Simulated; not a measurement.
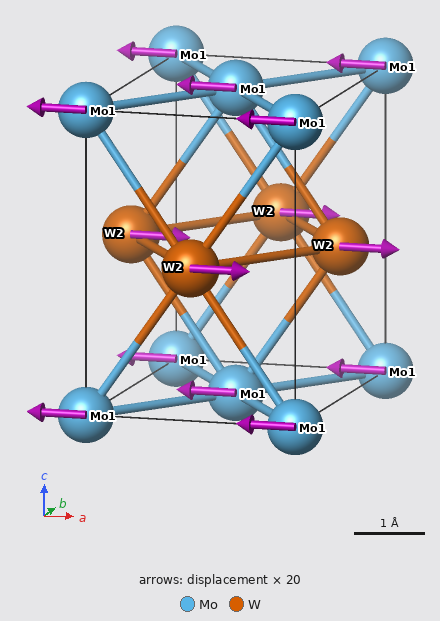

A symmetric starting cell of MoW. The purple arrows show how the atoms are displaced, magnified 20 times. Style: ball-and-stick. Shown: the conventional cell (2 times the calculation's cell), slightly off an axis. Lengths and directions refer to the drawn axes.

These are results of DFT PBEsol, scalar-relativistic, plane waves, PAW, not measurements. Settings: plane-wave cutoff 420 eV; k-point mesh 14 × 14 × 8; occupations gaussian; smearing width 0.1 eV; no spin polarisation.

What was done to the structure, and with what result?

Atoms are displaced by 0.04 Å: Mo1 0.04 Å along −a, W2 0.04 Å along +a. No relaxation follows. The starting cell wasn't computed here and needn't be at equilibrium, so the pressure needn't be due to the change alone. The pressure is −5.4 GPa (not all of it need come from the change, since the unchanged cell can be under pressure at this level too). The principal stresses (compression positive) are −5.2 GPa along a, −5.4 GPa along b, −5.7 GPa along c. The largest forces, 0.36 eV/Å, act on Mo1 and W2; on Mo1 it points along +a. The forces point straight back along the displacements (cosine −1.00). Among the bonded contacts that change: Mo–W 2.743 → 2.693 to 2.796 Å. The space group (tolerance 0.01 Å) goes from Cmmm (No. 65) to Amm2 (No. 38).

Time and hardware: the PBEsol single point behind this (2 atoms in its input) took 15 s of wall time on one thread (processor not recorded). The program was a development build.
